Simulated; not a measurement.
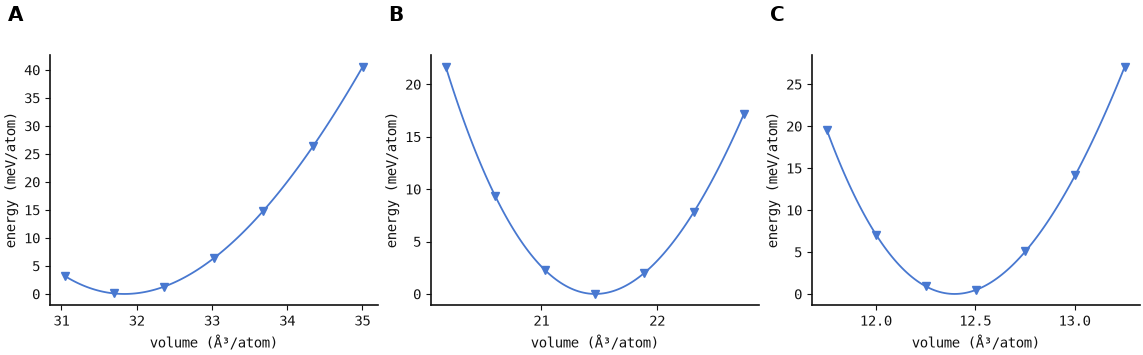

Each panel shows the energy against volume for one of these solids: Cu₃Pd, P4/mmm (No. 123); Ga₂AsP, R3m (No. 160); In₂SbAs, R3m (No. 160).

How it was computed, with an electronic-structure code: plane-wave DFT, no spin polarisation; energies at scaled volumes of the given cell, shape and fractions fixed, counted from the fit's minimum, third-order Birch-Murnaghan fit. Level: r2SCAN.

Question: Which panel belongs to which solid?

Answer: A is In₂SbAs (energy from 0.09 meV/atom to 40.59 meV/atom, V0 31.84 Å³/atom, B0 49.6 GPa); B is Ga₂AsP (energy from 0.00 meV/atom to 21.69 meV/atom, V0 21.47 Å³/atom, B0 79.7 GPa); C is Cu₃Pd (energy from 0.47 meV/atom to 27.11 meV/atom, V0 12.4 Å³/atom, B0 168 GPa).

For Cu₃Pd, limits of the calculation: the atomic fractions, and in a volume scan the shape, are frozen while scaling, which makes layered, chain and framework solids too stiff.

For Ga₂AsP, limits of the calculation: the atomic fractions, and in a volume scan the shape, are frozen while scaling, which makes layered, chain and framework solids too stiff.

For In₂SbAs, limits of the calculation: the atomic fractions, and in a volume scan the shape, are frozen while scaling, which makes layered, chain and framework solids too stiff.

Run times: 3 timed runs behind this (r2SCAN equation of state; inputs of 4 atoms) took 67 s to 2.5 min of wall time each, on 2 threads of various Arm Neoverse and Intel Xeon processors. The hosts were shared, and the program was a development build.
